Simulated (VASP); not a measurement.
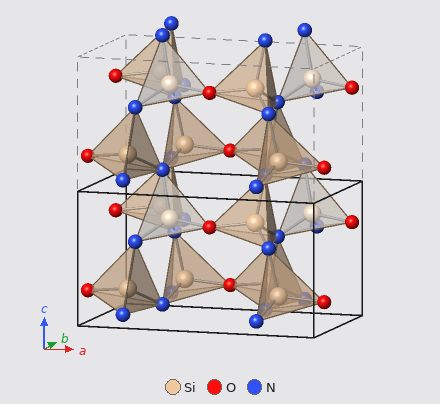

Polyhedra are drawn about Si (bonds: N–Si below 2 Å and O–Si below 1.9 Å); other atoms are plain spheres.

Si2N2O (space group Cmc2_1, No. 36). Coordinates: an entry of the Crystallography Open Database, as set up for an electronic-structure calculation.

### What figure surrounds each Si atom, and what does it share with the other drawn polyhedra?

Si: SiN3O tetrahedron, sharing corners with seven neighbours.

### How do these polyhedra hang together as a whole?

They form a three-dimensional framework of corner-sharing tetrahedra.

The PBE single point behind this (10 atoms in its input) needed 4.1 min of wall time on one MPI rank of Intel Xeon Platinum 8488C (Sapphire Rapids). The host was shared, so the time is rough.
